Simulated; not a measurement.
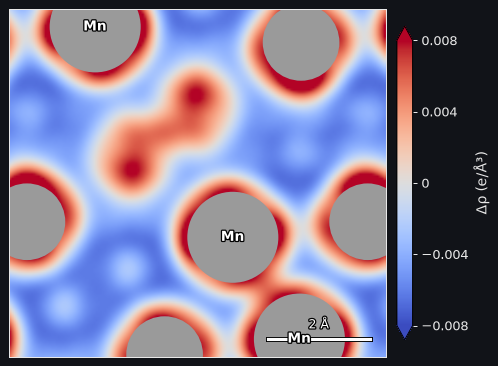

Mn2B: difference of two self-consistent densities at the same geometry, ρ(LDA) − ρ(PBE), on the (111) plane of the conventional cell of the magnetic structure. Grey discs cover the cores, where the PAW densities can't be compared. Cores are masked to 0.9 Å (Mn) and 0.7 Å (B).

Space group I4/mcm; not relaxed (largest force 0.4 eV/Å); spin-polarised.

Both runs: unnamed code, scalar-relativistic, plane waves and PAW, same cutoff, k-points and PAW files (made with PBE).

**What differs between the two levels of theory?**

Against PBE, and outside the masked cores, the largest gain lies at the edge of the masked core of Mn, and the largest loss, 0.007 e/Å³, lies 0.9 Å from a boron nucleus.
Bader charges are Mn +0.36 and B −0.73 e with PBE and Mn +0.30 and B −0.60 e with LDA. Among metals such charges hang on how the charge between the atoms is shared out.
At this volume the pressure is −11 GPa with PBE and −30 GPa with LDA.
The integrated |spin density| goes from 4.9 to 3.0 μB in the cell of the calculation, and part of the map comes from this change.

Timing: of two timed runs behind this (inputs of 6 atoms), the shorter took 4.3 min of wall time and the longer 16 min, on 2 threads of Arm Neoverse N1. Launch command: `dft run input.yaml --threads 2 --pin off --max-ram 4096MiB --backend cpu --events-out ev --progress --plain --runs-dir out`. The hosts were shared with other jobs. The program was a development build.
